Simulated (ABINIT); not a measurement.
Run report: Al₂Au, geometry relaxation

- system: Al₂Au (3 atoms in the cell)
- method: Kohn-Sham DFT of a periodic cell, PBE, JTH PAW PBE v2.0, no spin polarisation (ABINIT 10.8.3)

The structure derives from an entry of the Crystallography Open Database. The geometry was changed: biaxial strain of -4 %.

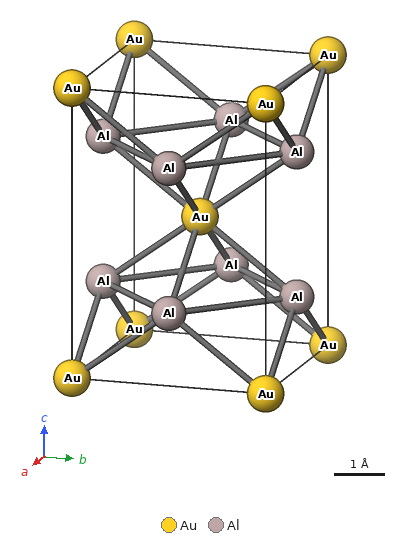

**Figure 1.** The starting structure (ball-and-stick view of the cell 2 times as large as that of the calculation, set on its symmetry axes, seen slightly off an axis). An atom can appear more than once, as a periodic image.

### Input
```
# Pseudopotentials
pp_dirpath "./"
pseudos "Au.GGA_PBE-JTH.xml, Al.GGA_PBE-JTH.xml"

# Structure
acell 4.1586536283 4.1586536283 4.0729350596 Angstrom
rprim
     0.0000000000     0.6925318282     0.7213873210
     0.6925318282     0.0000000000     0.7213873210
     0.7071067812     0.7071067812     0.0000000000
ntypat 2
znucl 79 13
natom 3
typat 1 2 2
xred
     0.0000000000     0.0000000000     0.0000000000
     0.7500000000     0.7500000000     0.7500000000
     0.2500000000     0.2500000000     0.2500000000
chkprim 0
chksymtnons 0
tolsym 1.0e-6

# Plane-wave basis
ecut 20.0
pawecutdg 40.0
pawxcdev 0

# k points
kptopt 1
ngkpt 5 5 5
nshiftk 1
shiftk 0.0 0.0 0.0

# Exchange and correlation
ixc 11

# Bands and occupations
nband 13
occopt 3
tsmear 0.00183747

# SCF cycle
nstep 100
tolvrs 1.0e-9

# Output
iomode 3
prtwf 0
prtden 0
prteig 0
prtebands 0
enunit 1

# Relaxation
ionmov 3
ntime 60
tolmxf 0.0005
```

Launched with:
```bash
abinit run.abi > log 2>&1
```

### What the program printed
```
.Version 10.8.3 of ABINIT
 Symmetries : space group I4/m m m (#139); Bravais tI (body-center tetrag.)
================================================================================
 Values of the parameters that define the memory need of the present run
     intxc =       0    ionmov =       3      iscf =      17    lmnmax =      18
     lnmax =       6     mgfft =      32  mpssoang =       3    mqgrid =    3001
     natom =       3  nloc_mem =       2    nspden =       1   nspinor =       1
    nsppol =       1      nsym =      16    n1xccc =       1    ntypat =       2
    occopt =       3   xclevel =       2
       mpw =        1448          nfft =       32768          nkpt =          18
 PAW method is used; the additional fine FFT grid is defined by:
   mgfftf=        48    nfftf =    110592
================================================================================
================================================================================

--------------------------------------------------------------------------------
------------- Echo of variables that govern the present computation ------------
--------------------------------------------------------------------------------
 -outvars: echo values of preprocessed input variables --------
            acell      7.8587164100E+00  7.8587164100E+00  7.6967317913E+00 Bohr
              amu      1.96966540E+02  2.69815390E+01
          chkprim           0
      chksymtnons           0
             ecut      2.00000000E+01 Hartree
           enunit           1
           ionmov           3
              ixc          11
         kptrlatt        5    0    0      0    5    0      0    0    5
          kptrlen      3.84836590E+01
            natom           3
            nband          13
            ngfft          32      32      32
          ngfftdg          48      48      48
             nkpt          18
            nstep         100
             nsym          16
            ntime          60
           ntypat           2
           occopt           3
        pawecutdg      4.00000000E+01 Hartree
         pawxcdev           0
           prtden           0
        prtebands           0
           prteig           0
            prtwf           0
            rprim      0.0000000000E+00  6.9253182820E-01  7.2138732100E-01
                       6.9253182820E-01  0.0000000000E+00  7.2138732100E-01
                       7.0710678120E-01  7.0710678120E-01  0.0000000000E+00
          spgroup         139
           tolmxf      5.00000000E-04
           tolsym      1.00000000E-06
           tolvrs      1.00000000E-09
           tsmear      1.83747000E-03 Hartree
            typat      1  2  2
           useylm           1
           xangst      0.0000000000E+00  0.0000000000E+00  0.0000000000E+00
                       4.3200000001E+00  4.3200000001E+00  4.4999999998E+00
                       1.4400000000E+00  1.4400000000E+00  1.4999999999E+00
            xcart      0.0000000000E+00  0.0000000000E+00  0.0000000000E+00
                       8.1636168640E+00  8.1636168640E+00  8.5037675663E+00
                       2.7212056213E+00  2.7212056213E+00  2.8345891888E+00
             xred      0.0000000000E+00  0.0000000000E+00  0.0000000000E+00
                       7.5000000000E-01  7.5000000000E-01  7.5000000000E-01
                       2.5000000000E-01  2.5000000000E-01  2.5000000000E-01
            znucl       79.00000   13.00000

================================================================================

 chkinp: Checking input parameters for consistency.

================================================================================
== DATASET  1 ==================================================================

--- !DatasetInfo
iteration_state: {dtset: 1, }
dimensions: {natom: 3, nkpt: 18, mband: 13, nsppol: 1, nspinor: 1, nspden: 1, mpw: 1448, }
cutoff_energies: {ecut:  20.0, pawecutdg:  40.0, }
electrons: {nelect:   1.70000000E+01, charge:   0.00000000E+00, occopt:   3.00000000E+00, tsmear:   1.83747000E-03, }
meta: {optdriver: 0, ionmov: 3, optcell: 0, iscf: 17, paral_kgb: 0, }
...

 Exchange-correlation functional for the present dataset will be:
  GGA: Perdew-Burke-Ernzerhof functional - ixc=11
  J.P.Perdew, K.Burke, M.Ernzerhof, PRL 77, 3865 (1996)

 Real(R)+Recip(G) space primitive vectors, cartesian coordinates (Bohr,Bohr^-1):
 R(1)=  0.0000000  5.4424112  5.6691784  G(1)= -0.0918710  0.0918710  0.0881962
 R(2)=  5.4424112  0.0000000  5.6691784  G(2)=  0.0918710 -0.0918710  0.0881962
 R(3)=  5.4424112  5.4424112  0.0000000  G(3)=  0.0918710  0.0918710 -0.0881962
 Unit cell volume ucvol=  3.3584031E+02 bohr^3
 Angles (23,13,12)=  6.06795321E+01  6.06795321E+01  5.86409358E+01 degrees

 Coarse grid specifications (used for wave-functions):

 getcut: wavevector=  0.0000  0.0000  0.0000  ngfft=  32  32  32
         ecut(hartree)=     20.000   => boxcut(ratio)=   2.02432

 Fine grid specifications (used for densities):

 getcut: wavevector=  0.0000  0.0000  0.0000  ngfft=  48  48  48
         ecut(hartree)=     40.000   => boxcut(ratio)=   2.14630

--- Pseudopotential description ------------------------------------------------
- pspini: atom type   1  psp file is ./Au.GGA_PBE-JTH.xml
 Pseudopotential format is: paw10
 basis_size (lnmax)=  6 (lmn_size= 18), orbitals=   0   0   1   1   2   2
 Spheres core radius: rc_sph= 2.50869560
 Shapefunction is SIN type: shapef(r)=[sin(pi*r/rshp)/(pi*r/rshp)]**2
 Radius for shape functions =  2.26305713
 Compensation charge density is not taken into account in XC energy/potential

- pspini: atom type   2  psp file is ./Al.GGA_PBE-JTH.xml
 Pseudopotential format is: paw10
 basis_size (lnmax)=  4 (lmn_size=  8), orbitals=   0   0   1   1
 Spheres core radius: rc_sph= 1.90363307
 Shapefunction is SIN type: shapef(r)=[sin(pi*r/rshp)/(pi*r/rshp)]**2
 Radius for shape functions =  1.60786206
 Compensation charge density is not taken into account in XC energy/potential

   4.74247219E+02                                ecore*ucvol(ha*bohr**3)
--------------------------------------------------------------------------------

================================================================================

=== [ionmov= 3] Broyden-Fletcher-Goldfarb-Shanno method (forces,Tot energy)
================================================================================

--- Iteration: ( 1/60) Internal Cycle: (1/1)
--------------------------------------------------------------------------------

---SELF-CONSISTENT-FIELD CONVERGENCE--------------------------------------------

--- !BeginCycle
iteration_state: {dtset: 1, itime: 1, icycle: 1, }
solver: {iscf: 17, nstep: 100, nline: 4, wfoptalg: 10, }
tolerances: {tolvrs: 1.00E-09, }
...

     iter   Etot(hartree)      deltaE(h)  residm     nres2
 ETOT  1  -38.346366004503    -3.835E+01 7.211E-02 3.286E+01
 ETOT  2  -38.529601292782    -1.832E-01 6.769E-03 2.662E+01
 ETOT  3  -38.395406088236     1.342E-01 4.824E-03 2.711E+00
 ETOT  4  -38.407543363973    -1.214E-02 3.885E-03 2.076E+00
 ETOT  5  -38.406169300174     1.374E-03 3.673E-03 1.434E+00
 ETOT  6  -38.407045140973    -8.758E-04 6.544E-04 1.028E+00
 ETOT  7  -38.406967371430     7.777E-05 2.969E-04 1.030E+00
 ETOT  8  -38.409291168106    -2.324E-03 1.294E-04 1.729E+00
 ETOT  9  -38.410339084057    -1.048E-03 9.826E-05 2.062E+00
 ETOT 10  -38.409806621443     5.325E-04 5.364E-05 1.880E+00
 ETOT 11  -38.409158354435     6.483E-04 4.078E-05 1.551E+00
 ETOT 12  -38.409449417804    -2.911E-04 2.355E-05 1.645E+00
 ETOT 13  -38.408850095063     5.993E-04 2.811E-05 1.365E+00
 ETOT 14  -38.406316306580     2.534E-03 8.044E-05 1.848E-01
 ETOT 15  -38.406221319896     9.499E-05 3.466E-05 1.245E-03
 ETOT 16  -38.406357354182    -1.360E-04 1.339E-05 4.431E-03
 ETOT 17  -38.406351893591     5.461E-06 1.701E-05 3.566E-04
 ETOT 18  -38.406352863347    -9.698E-07 1.140E-05 1.126E-04
 ETOT 19  -38.406353143553    -2.802E-07 1.371E-05 6.416E-05
 ETOT 20  -38.406353077826     6.573E-08 9.450E-06 3.105E-06
 ETOT 21  -38.406353137223    -5.940E-08 1.143E-05 4.937E-06
 ETOT 22  -38.406353127325     9.898E-09 7.987E-06 4.535E-07
 ETOT 23  -38.406353127528    -2.035E-10 9.468E-06 1.594E-07
 ETOT 24  -38.406353127838    -3.094E-10 6.669E-06 1.655E-07
 ETOT 25  -38.406353127528     3.102E-10 7.861E-06 2.853E-09
 ETOT 26  -38.406353127734    -2.062E-10 5.550E-06 5.957E-08
 ETOT 27  -38.406353127672     6.190E-11 6.486E-06 2.820E-08
 ETOT 28  -38.406353127631     4.069E-11 4.599E-06 2.028E-09
 ETOT 29  -38.406353127640    -8.690E-12 5.339E-06 1.038E-09
 ETOT 30  -38.406353127640     3.126E-13 3.792E-06 4.964E-10

 At SCF step   30       nres2   =  4.96E-10 < tolvrs=  1.00E-09 =>converged.

 Cartesian components of stress tensor (hartree/bohr^3)
  sigma(1 1)= -5.42261212E-04  sigma(3 2)= -1.63439317E-14
  sigma(2 2)= -5.42261212E-04  sigma(3 1)= -1.63443662E-14
  sigma(3 3)= -4.54965816E-04  sigma(2 1)=  3.40502113E-14

--- !ResultsGS
iteration_state: {dtset: 1, itime: 1, icycle: 1, }
comment   : Summary of ground state results
lattice_vectors:
- [  0.0000000,   5.4424112,   5.6691784, ]
- [  5.4424112,   0.0000000,   5.6691784, ]
- [  5.4424112,   5.4424112,   0.0000000, ]
lattice_lengths: [   7.85872,    7.85872,    7.69673, ]
lattice_angles: [ 60.680,  60.680,  58.641, ] # degrees, (23, 13, 12)
lattice_volume:   3.3584031E+02
convergence: {deltae:  3.126E-13, res2:  4.964E-10, residm:  3.792E-06, diffor: null, }
etotal    :  -3.84063531E+01
entropy   :   0.00000000E+00
fermie    :   3.19004811E-01
cartesian_stress_tensor: # hartree/bohr^3
- [ -5.42261212E-04,   3.40502113E-14,  -1.63443662E-14, ]
- [  3.40502113E-14,  -5.42261212E-04,  -1.63439317E-14, ]
- [ -1.63443662E-14,  -1.63439317E-14,  -4.54965816E-04, ]
pressure_GPa:   1.5098E+01
xred      :
- [  0.0000E+00,   0.0000E+00,   0.0000E+00, Au]
- [  7.5000E-01,   7.5000E-01,   7.5000E-01, Al]
- [  2.5000E-01,   2.5000E-01,   2.5000E-01, Al]
cartesian_forces: # hartree/bohr
- [  1.85532095E-28,  -1.85532095E-28,  -1.18740541E-29, ]
- [  3.15404561E-28,  -3.89617399E-28,   4.15591892E-29, ]
- [ -5.00936656E-28,   5.75149494E-28,  -2.96851352E-29, ]
force_length_stats: {min:   2.62650546E-28, max:   7.63292657E-28, mean:   5.09647709E-28, }
...

 Integrated electronic density in atomic spheres:
 ------------------------------------------------
 Atom  Sphere_radius  Integrated_density
    1        2.50870          9.88481864
    2        1.90363          0.77990646
    3        1.90363          0.77990646

---OUTPUT-----------------------------------------------------------------------

 Cartesian coordinates (xcart) [bohr]
  0.00000000000000E+00  0.00000000000000E+00  0.00000000000000E+00
  8.16361686404570E+00  8.16361686404570E+00  8.50376756626263E+00
  2.72120562134857E+00  2.72120562134857E+00  2.83458918875421E+00
 Reduced coordinates (xred)
  0.00000000000000E+00  0.00000000000000E+00  0.00000000000000E+00
  7.50000000000000E-01  7.50000000000000E-01  7.50000000000000E-01
  2.50000000000000E-01  2.50000000000000E-01  2.50000000000000E-01
 Cartesian forces (fcart) [Ha/bohr]; max,rms= 5.75149E-28 3.17037E-28 (free atoms)
  1.85532094810571E-28 -1.85532094810571E-28 -1.18740540685624E-29
  3.15404561177625E-28 -3.89617399102544E-28  4.15591892402995E-29
 -5.00936655988196E-28  5.75149493913114E-28 -2.96851351717371E-29
 Gradient of E wrt nuclear positions in reduced coordinates (gred)
  1.07705808926175E-27 -9.42425828104035E-28 -2.01067062434162E-43
  1.88485165620807E-27 -1.95216778678693E-27  4.03896783473158E-28
 -2.96190974546983E-27  2.89459361489097E-27 -4.03896783473158E-28
 Total energy (etotal) [Ha]= -3.84063531276396E+01

 At Broyd/MD step   1, gradients are converged :
  max grad (force/stress) = 5.7515E-28 < tolmxf= 5.0000E-04 ha/bohr (free atoms)

================================================================================

 ----iterations are completed or convergence reached----

 Mean square residual over all n,k,spin=   16.868E-09; max=  37.920E-07
 reduced coordinates (array xred) for    3 atoms
       0.000000000000      0.000000000000      0.000000000000
       0.750000000000      0.750000000000      0.750000000000
       0.250000000000      0.250000000000      0.250000000000
 rms dE/dt=  1.9159E-27; max dE/dt=  3.8370E-27; dE/dt below (all hartree)
    1       0.000000000000      0.000000000000      0.000000000000
    2       0.000000000000     -0.000000000000      0.000000000000
    3      -0.000000000000      0.000000000000     -0.000000000000

 cartesian coordinates (angstrom) at end:
    1      0.00000000000000     0.00000000000000     0.00000000000000
    2      4.32000000006566     4.32000000006566     4.49999999982940
    3      1.44000000002189     1.44000000002189     1.49999999994313

 cartesian forces (hartree/bohr) at end:
    1      0.00000000000000    -0.00000000000000    -0.00000000000000
    2      0.00000000000000    -0.00000000000000     0.00000000000000
    3     -0.00000000000000     0.00000000000000    -0.00000000000000
 frms,max,avg= 3.1703661E-28 5.7514949E-28   0.000E+00  0.000E+00  0.000E+00 h/b

 cartesian forces (eV/Angstrom) at end:
    1      0.00000000000000    -0.00000000000000    -0.00000000000000
    2      0.00000000000000    -0.00000000000000     0.00000000000000
    3     -0.00000000000000     0.00000000000000    -0.00000000000000
 frms,max,avg= 1.6302678E-26 2.9575376E-26   0.000E+00  0.000E+00  0.000E+00 e/A
 length scales=  7.858716410000  7.858716410000  7.696731791252 bohr
              =  4.158653628300  4.158653628300  4.072935059600 angstroms
 Fermi (or HOMO) energy (eV) =   8.68056   Average Vxc (eV)= -10.36138
 Eigenvalues (   eV  ) for nkpt=  18  k points:
 kpt#   1, nband= 13, wtk=  0.00800, kpt=  0.0000  0.0000  0.0000 (reduced coord)
  -2.44929    1.64836    1.64836    1.68469    2.63556    2.76597   11.50261   11.63951
  11.81032   11.81032   12.81319   12.81319   13.38896
 prteigrs : prtvol=0 or 1, do not print more k-points.

--- !EnergyTerms
iteration_state     : {dtset: 1, itime: 1, icycle: 1, }
comment             : Components of total free energy in Hartree
kinetic             :  1.01900282012692E+01
hartree             :  8.24125356600061E+00
xc                  : -5.26996356754968E+00
Ewald energy        : -3.45701801488103E+01
psp_core            :  1.41212117439158E+00
local_psp           : -2.27736143298611E+01
PAW spherical_terms :  4.36417825186754E+00
internal            : -3.84061768526920E+01
'-kT*entropy'       : -1.53877289381773E-04
total_energy        : -3.84063307299814E+01
total_energy_eV     : -1.04508949978441E+03
...

--- !EnergyTermsDC
iteration_state     : {dtset: 1, itime: 1, icycle: 1, }
comment             : '"Double-counting" decomposition of free energy'
band_energy         :  1.92105103451003E+00
Ewald energy        : -3.45701801488103E+01
psp_core            :  1.41212117439158E+00
xc_dc               : -7.57268487642413E+00
PAW spherical_terms :  4.03493565982594E-01
internal            : -3.84061992503502E+01
'-kT*entropy'       : -1.53877289381773E-04
total_energy_dc     : -3.84063531276396E+01
total_energy_dc_eV  : -1.04509010925574E+03
...

--- !EnergyTermsWithPAWCore
iteration_state     : {dtset: 1, itime: 1, icycle: 1, }
comment             : 'Components of total free energy, including PAW core contributions'
Total energy        : -1.94976738610826E+04
Total energy DC     : -1.94976738834803E+04
Total energy (eV)   : -5.30558734332088E+05
Total energy DC (eV): -5.30558734941559E+05
...

 Cartesian components of stress tensor (hartree/bohr^3)
  sigma(1 1)= -5.42261212E-04  sigma(3 2)= -1.63439317E-14
  sigma(2 2)= -5.42261212E-04  sigma(3 1)= -1.63443662E-14
  sigma(3 3)= -4.54965816E-04  sigma(2 1)=  3.40502113E-14

-Cartesian components of stress tensor (GPa)         [Pressure=  1.5098E+01 GPa]
- sigma(1 1)= -1.59538757E+01  sigma(3 2)= -4.80855073E-10
- sigma(2 2)= -1.59538757E+01  sigma(3 1)= -4.80867856E-10
- sigma(3 3)= -1.33855564E+01  sigma(2 1)=  1.00179180E-09

== END DATASET(S) ==============================================================
================================================================================

 -outvars: echo values of variables after computation  --------
            acell      7.8587164100E+00  7.8587164100E+00  7.6967317913E+00 Bohr
           etotal     -3.8406353128E+01
            fcart      1.8553209481E-28 -1.8553209481E-28 -1.1874054069E-29
                       3.1540456118E-28 -3.8961739910E-28  4.1559189240E-29
                      -5.0093665599E-28  5.7514949391E-28 -2.9685135172E-29
            rprim      0.0000000000E+00  6.9253182820E-01  7.2138732100E-01
                       6.9253182820E-01  0.0000000000E+00  7.2138732100E-01
                       7.0710678120E-01  7.0710678120E-01  0.0000000000E+00
           strten     -5.4226121170E-04 -5.4226121170E-04 -4.5496581606E-04
                      -1.6343931721E-14 -1.6344366209E-14  3.4050211314E-14
           xangst      0.0000000000E+00  0.0000000000E+00  0.0000000000E+00
                       4.3200000001E+00  4.3200000001E+00  4.4999999998E+00
                       1.4400000000E+00  1.4400000000E+00  1.4999999999E+00
             xred      0.0000000000E+00  0.0000000000E+00  0.0000000000E+00
                       7.5000000000E-01  7.5000000000E-01  7.5000000000E-01
                       2.5000000000E-01  2.5000000000E-01  2.5000000000E-01
 Calculation completed.
```

### Key numbers

| quantity | value |
| --- | --- |
| outcome | converged |
| space group (tolerance 0.01 Å) | I4/mmm (139) |
| electrons treated | 17 |
| free energy | −1045.0901 eV |
| Fermi energy | 8.681 eV |
| gap on the k-point mesh | none (metallic) |
| pressure | 15.10 GPa |
| final volume | 49.77 Å³ |
| largest force (length of the vector) | under 0.001 eV/Å |
| hardware | 1 thread of Arm Neoverse V2, 24 GiB of memory available, shared host |
| wall time | 27 s |
| peak memory | 0.11 GiB |

### Notes

Spin–orbit coupling is left out, which matters for Au. The cell is under a pressure of 15.1 GPa at this level, so it is not at its equilibrium volume.
